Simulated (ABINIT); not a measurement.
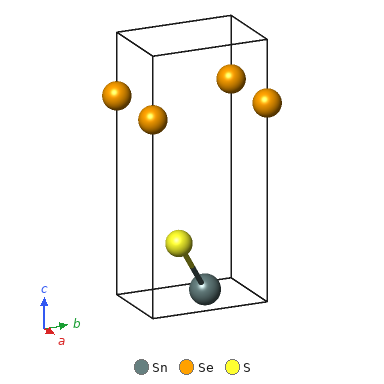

System: SnSeS, space group P3m1 (No. 156). The picture shows the conventional cell.

Structure:
```cif
data_structure
_symmetry_space_group_name_H-M 'P 1'
_symmetry_Int_Tables_number 1
_cell_length_a 3.7602
_cell_length_b 3.7602
_cell_length_c 6.3640
_cell_angle_alpha 90.000
_cell_angle_beta 90.000
_cell_angle_gamma 120.000
_cell_volume 77.93
loop_
_atom_site_label
_atom_site_type_symbol
_atom_site_fract_x
_atom_site_fract_y
_atom_site_fract_z
_atom_site_occupancy
Sn1 Sn 0.33333 0.66667 0.00765 1
Se1 Se 0.00000 0.00000 0.75771 1
S1 S 0.66667 0.33333 0.23464 1
```

How it was computed, with ABINIT 10.8.3: plane-wave DFT, no spin polarisation; energies at scaled volumes of the given cell, shape and fractions fixed, counted from the fit's minimum, third-order Birch-Murnaghan fit. Level: PBEsol.

```json
{"setting": "k mesh", "value": "8×8×4"}
{"setting": "occupations", "value": "Fermi–Dirac"}
{"setting": "smearing width", "value": "0.05 eV"}
{"setting": "potentials", "value": "PseudoDojo NC SR PBEsol v0.4.1 standard"}
{"setting": "wave cutoff", "value": "1170 eV"}
```

Predict the energy and pressure against volume. The volume takes the values 24.42, 24.94, 25.46, 25.98, 26.50, 27.01, 27.53 Å³/atom.

A third-order Birch–Murnaghan fit gives V0 = 25.78 Å³/atom, B0 = 68.3 GPa and B′ = 4.8. The energy is 17.16 meV/atom at volume 24.42 Å³/atom and 22.31 meV/atom at 27.53 Å³/atom; the lowest computed point is at volume 25.98 Å³/atom (0.30 meV/atom). The pressure falls from 4.23 GPa at volume 24.42 Å³/atom to −3.84 GPa at 27.53 Å³/atom, and changes sign near 25.79 Å³/atom.

```csv
volume (Å³/atom),energy (meV/atom),pressure (GPa)
24.42,17.16,4.23
24.94,6.34,2.47
25.46,0.91,0.90
25.98,0.30,-0.50
26.50,3.96,-1.75
27.01,11.44,-2.85
27.53,22.31,-3.84
```

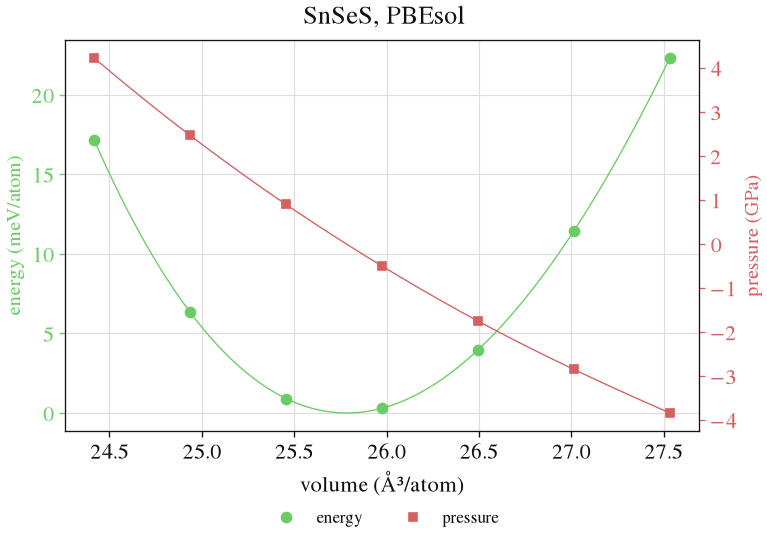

Caveats: pressures at fixed basis lie under the slope of the energies; the atomic fractions, and in a volume scan the shape, are frozen while scaling, which makes layered, chain and framework solids too stiff.

Timing: the PBEsol equation of state behind this (3 atoms in its input) took 28 min of wall time on one thread of Arm Neoverse V1. The command was `abinit run.abi > log 2>&1`. The host was shared, so the time is rough.
